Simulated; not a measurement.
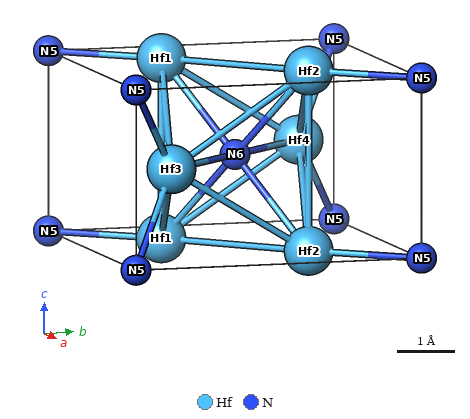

Fig. 1: The structure (ball-and-stick view of the cell of the calculation, seen slightly off an axis; atoms are numbered from 1 in the order of the input).

# Two runs on Hf₂N

System: Hf₂N (Pnnm, 6 atoms in the cell).
Method of run 1: DFT LDA, scalar-relativistic, plane waves, PAW, PAW set soft_1, no spin polarisation.

The structure derives from a Materials Project entry. Text and figures count atoms from 1; the logs count them from 0 in places.

Input, run 1:
```yaml
crystal:
  lattice:
    - [5.2521585898, 0.0, 0.0]
    - [0.0, 5.2521585898, 0.0]
    - [0.0, 0.0, 3.2005839592]
  atoms:
    - { symbol: Hf, position: [0.2816036895, 0.3092031779, 0.0] }
    - { symbol: Hf, position: [0.7183963105, 0.6907968221, 0.0] }
    - { symbol: Hf, position: [0.7816036895, 0.1907968221, 0.5] }
    - { symbol: Hf, position: [0.2183963105, 0.8092031779, 0.5] }
    - { symbol: "N", position: [0.0, 0.0, 0.0] }
    - { symbol: "N", position: [0.5, 0.5, 0.5] }
basis:
  ecutwfc: 520.0
kpoints:
  mp_grid: { grid: [8, 8, 12] }
hamiltonian:
  xc: lda
  pseudopotentials: { kind: paw, paw: { folder: soft_1 } }
scf:
  occupations: { method: gaussian, width: 0.15 }
output:
  forces: true
  stress: true
  eigenvalues: true
```

Command:
```bash
dft run input.yaml --threads 4 --pin off --max-ram 8192MiB --backend cpu --events-out ev --progress --plain --runs-dir out
```

Hardware: 4 threads of Arm Neoverse N1, 98 GiB of memory available, shared host.

Output, shortened to warnings, some set-up lines, iterations and results (run 1):
```
Warning: [file] the record states the generating functional pbe (its physics header spells it `PBE`), which answers neither for hamiltonian.xc's functional nor for the lda family's — results may be inconsistent (PPs are generated against a specific XC)
Warning: [file] the record states the generating functional pbe (its physics header spells it `PBE`), which answers neither for hamiltonian.xc's functional nor for the lda family's — results may be inconsistent (PPs are generated against a specific XC)
Basis set: ecut = 520 eV, 2359 PW (Γ)
Symmetry: 8 space group operations
k-points: 175 of 768
Initial density: superposition of atomic densities (chi_scale 0.1, normalization cell, long waves kept (reshape's long-wave potential 0.00 eV rms))
[...]
SCF iter   1: F=—  HF=-62666.174829 eV  |F-HF|=—  |Δ(HF+E_count)|=         —  Δρ=3.76e-2  dr2=6.86e-1  ethr=3.10e-3  ⟨swp⟩=5.2  Hψ=36922  notcnv=0  defer=140
SCF iter   2: F=—  HF=-62666.109673 eV  |F-HF|=—  |Δ(HF+E_count)|=   6.52e-2  Δρ=2.03e-2  dr2=2.53e-1  ethr=6.02e-4  ⟨swp⟩=1.4  Hψ=14231  notcnv=0  defer=274
SCF iter   3: F=—  HF=-62666.088848 eV  |F-HF|=—  |Δ(HF+E_count)|=   2.08e-2  Δρ=5.47e-3  dr2=4.16e-2  ethr=2.22e-4  ⟨swp⟩=2.0  Hψ=19330  notcnv=0  defer=274
SCF iter   4: F=—  HF=-62666.067264 eV  |F-HF|=—  |Δ(HF+E_count)|=   2.16e-2  Δρ=3.40e-3  dr2=1.23e-2  ethr=3.65e-5  ⟨swp⟩=2.0  Hψ=21151  notcnv=0  defer=274
SCF iter   5: F=—  HF=-62666.064209 eV  |F-HF|=—  |Δ(HF+E_count)|=   3.05e-3  Δρ=1.56e-3  dr2=2.23e-3  ethr=1.08e-5  ⟨swp⟩=2.0  Hψ=17990  notcnv=0  defer=274
SCF iter   6: F=—  HF=-62666.063083 eV  |F-HF|=—  |Δ(HF+E_count)|=   1.13e-3  Δρ=3.70e-4  dr2=1.61e-4  ethr=1.95e-6  ⟨swp⟩=2.0  Hψ=18442  notcnv=0  defer=346
SCF iter   7: F=—  HF=-62666.063079 eV  |F-HF|=—  |Δ(HF+E_count)|=   4.14e-6  Δρ=1.09e-4  dr2=1.83e-5  ethr=1.41e-7  ⟨swp⟩=2.0  Hψ=21284  notcnv=0  defer=370
SCF iter   8: F=—  HF=-62666.063066 eV  |F-HF|=—  |Δ(HF+E_count)|=   1.28e-5  Δρ=3.29e-5  dr2=9.55e-7  ethr=1.61e-8  ⟨swp⟩=2.0  Hψ=18529  notcnv=0  defer=698
SCF iter   9: F=-62666.063066 eV  HF=-62666.063066 eV  |F-HF|=5.13e-8  |Δ(HF+E_count)|=   1.06e-7  Δρ=7.07e-6  dr2=3.59e-8  ethr=8.77e-11  ⟨swp⟩=9.0  Hψ=64298  notcnv=0
SCF 1 converged in 9 iterations: F = -62666.063066 eV  dr2 = 3.59e-8
SCF converged after 9 iterations
Free energy (F): -62666.063066 eV
Harris-Foulkes:  -62666.063066 eV  (|F-HF|=5.13e-8)
Internal energy: -62666.036460 eV  (E = F + TS)
E sigma→0 (E₀):  -62666.049763 eV
Entropy (-TS):   -0.026606 eV (-4.434 meV/atom)
Fermi energy:    19.750537 eV
--- Per-component energies (eV) ---
  E_band       = 253.917552
  E_kinetic    = 1904.313715
  E_local      = -24537.222117  (includes V_loc(G=0)·N_el)
  E_nonlocal   = 368.271039
  E_hartree    = 12006.849123
  E_xc         = -1180.165646
  E_vxc        = -1176.440576  (∫ρ·V_xc dr)
  E_paw        = -30059.940531  (= ΣΔE_a)
  E_vpaw       = -318.694984  (= ΣTr[D̂ρ^β])
  E_aug_tail   = 0.000238  (compensation charges beyond the density's cutoff)
  E_ewald      = -21178.130721
  E_core_change = 9.988440  (= ΣΔE_core)
  E_smearing   = -0.026606  (= −TS)
  E_closure    = -0.000000  (closes the sum)
  Σ components = -62666.063066   (vs F -62666.063066, Δ=0.00e0)
--- Forces (eV/Å), atoms counted from 1 ---
  atom   1  Hf     0.06698067    -0.01219234     0.00000000
  atom   2  Hf    -0.06698067     0.01219234     0.00000000
  atom   3  Hf     0.06698067     0.01219234     0.00000000
  atom   4  Hf    -0.06698067    -0.01219234     0.00000000
  atom   5  N      0.00000000     0.00000000     0.00000000
  atom   6  N      0.00000000     0.00000000     0.00000000
  max |Σ_I F_I| component: 1.39e-17 eV/Å
--- Stress (GPa, compression-positive) ---
       -2.729198       0.000000       0.000000
        0.000000       2.678634       0.000000
        0.000000       0.000000      -0.583520
  P = ⅓ Tr σ = -0.2114 GPa (-2.114 kbar)
```

For run 2 the input was changed thus:
```diff
+  symmetry: { detect: false }
-  ecutwfc: 520.0
+  ecutwfc: "550 eV"
-  mp_grid: { grid: [8, 8, 12] }
+  mp_grid: { grid: [6, 6, 10] }
```

How does run 2 compare with run 1?

The free energy of run 2 is 0.06 meV per atom lower, the joint effect of these numerical settings. The SCF takes 10 iterations against 9. The irreducible k-points go from 175 to 184. The plane waves at Γ go from 2359 to 2569. On the same kind of shared host run 2 took about 2.6 times as long.

Output, shortened to warnings, some set-up lines, iterations and results (run 2):
```
Warning: [file] the record states the generating functional pbe (its physics header spells it `PBE`), which answers neither for hamiltonian.xc's functional nor for the lda family's — results may be inconsistent (PPs are generated against a specific XC)
Warning: [file] the record states the generating functional pbe (its physics header spells it `PBE`), which answers neither for hamiltonian.xc's functional nor for the lda family's — results may be inconsistent (PPs are generated against a specific XC)
Basis set: ecut = 550 eV, 2569 PW (Γ)
Symmetry: 1 space group operations
k-points: 184 of 360 (time reversal used)
Initial density: superposition of atomic densities (chi_scale 0.1, normalization cell, long waves kept (reshape's long-wave potential 0.00 eV rms))
[...]
SCF iter   1: F=—  HF=-62666.178000 eV  |F-HF|=—  |Δ(HF+E_count)|=         —  Δρ=3.76e-2  dr2=6.89e-1  ethr=3.10e-3  ⟨swp⟩=5.3  Hψ=39698  notcnv=0  defer=59
SCF iter   2: F=—  HF=-62666.111730 eV  |F-HF|=—  |Δ(HF+E_count)|=   6.63e-2  Δρ=2.03e-2  dr2=2.55e-1  ethr=6.05e-4  ⟨swp⟩=1.6  Hψ=15180  notcnv=0  defer=292
SCF iter   3: F=—  HF=-62666.093353 eV  |F-HF|=—  |Δ(HF+E_count)|=   1.84e-2  Δρ=5.60e-3  dr2=4.33e-2  ethr=2.24e-4  ⟨swp⟩=2.0  Hψ=20628  notcnv=0  defer=292
SCF iter   4: F=—  HF=-62666.067696 eV  |F-HF|=—  |Δ(HF+E_count)|=   2.57e-2  Δρ=3.44e-3  dr2=1.32e-2  ethr=3.80e-5  ⟨swp⟩=2.0  Hψ=22263  notcnv=0  defer=292
SCF iter   5: F=—  HF=-62666.064586 eV  |F-HF|=—  |Δ(HF+E_count)|=   3.11e-3  Δρ=1.58e-3  dr2=2.30e-3  ethr=1.16e-5  ⟨swp⟩=2.0  Hψ=18959  notcnv=0  defer=292
SCF iter   6: F=—  HF=-62666.063465 eV  |F-HF|=—  |Δ(HF+E_count)|=   1.12e-3  Δρ=3.67e-4  dr2=1.64e-4  ethr=2.02e-6  ⟨swp⟩=2.0  Hψ=19569  notcnv=0  defer=334
SCF iter   7: F=—  HF=-62666.063442 eV  |F-HF|=—  |Δ(HF+E_count)|=   2.27e-5  Δρ=1.10e-4  dr2=1.69e-5  ethr=1.44e-7  ⟨swp⟩=2.0  Hψ=22326  notcnv=0  defer=345
SCF iter   8: F=—  HF=-62666.063433 eV  |F-HF|=—  |Δ(HF+E_count)|=   8.66e-6  Δρ=3.26e-5  dr2=9.57e-7  ethr=1.49e-8  ⟨swp⟩=2.0  Hψ=19887  notcnv=0  defer=737
SCF iter   9: F=—  HF=-62666.063433 eV  |F-HF|=—  |Δ(HF+E_count)|=   9.04e-8  Δρ=7.42e-6  dr2=4.10e-8  ethr=8.77e-11  ⟨swp⟩=9.2  Hψ=67663  notcnv=0
SCF iter  10: F=-62666.063433 eV  HF=-62666.063433 eV  |F-HF|=1.05e-7  |Δ(HF+E_count)|=   8.59e-9  Δρ=4.97e-6  dr2=2.53e-8  ethr=3.59e-11  ⟨swp⟩=4.7  Hψ=45790  notcnv=0
SCF 1 converged in 10 iterations: F = -62666.063433 eV  dr2 = 2.53e-8
SCF converged after 10 iterations
Free energy (F): -62666.063433 eV
Harris-Foulkes:  -62666.063433 eV  (|F-HF|=1.05e-7)
Internal energy: -62666.037320 eV  (E = F + TS)
E sigma→0 (E₀):  -62666.050377 eV
Entropy (-TS):   -0.026113 eV (-4.352 meV/atom)
Fermi energy:    19.779583 eV
--- Per-component energies (eV) ---
  E_band       = 253.829837
  E_kinetic    = 1904.302243
  E_local      = -24537.149332  (includes V_loc(G=0)·N_el)
  E_nonlocal   = 368.267978
  E_hartree    = 12006.784000
  E_xc         = -1180.162548
  E_vxc        = -1176.436204  (∫ρ·V_xc dr)
  E_paw        = -30059.937572  (= ΣΔE_a)
  E_vpaw       = -318.719492  (= ΣTr[D̂ρ^β])
  E_aug_tail   = 0.000190  (compensation charges beyond the density's cutoff)
  E_ewald      = -21178.130721
  E_core_change = 9.988440  (= ΣΔE_core)
  E_smearing   = -0.026113  (= −TS)
  E_closure    = -0.000000  (closes the sum)
  Σ components = -62666.063433   (vs F -62666.063433, Δ=0.00e0)
--- Forces (eV/Å), atoms counted from 1 ---
  atom   1  Hf     0.07511702    -0.01506300    -0.00000002
  atom   2  Hf    -0.07507530     0.01507807     0.00000001
  atom   3  Hf     0.07506320     0.01508584    -0.00000000
  atom   4  Hf    -0.07510634    -0.01509375     0.00000002
  atom   5  N      0.00003156    -0.00000086     0.00000000
  atom   6  N     -0.00003184    -0.00001002     0.00000000
  max |Σ_I F_I| component: 3.72e-6 eV/Å
--- Stress (GPa, compression-positive) ---
       -2.721512      -0.000086       0.000000
       -0.000086       2.715593      -0.000000
        0.000000      -0.000000      -0.606258
  P = ⅓ Tr σ = -0.2041 GPa (-2.041 kbar)
```

The two runs side by side:

```tsv
quantity	run 1	run 2
outcome	converged	converged
free energy per atom (eV)	−10444.3438	−10444.3439
energy per atom, smearing taken to zero (eV)	−10444.3416	−10444.3417
gap on the mesh (eV)	0.00	0.00
pressure (GPa)	−0.21	−0.20
largest force (eV/Å)	0.068	0.077
SCF iterations	9	10
irreducible k-points	175	184
plane waves at Γ	2359	2569
wall time (shared host)	45 s	1.9 min
```

For both runs: Warnings: the PAW datasets were made with another functional. Spin–orbit coupling is left out, which matters for Hf. For run 2: These settings are looser than, or depart from, a standard set-up, so the numbers are not reference values for this system.
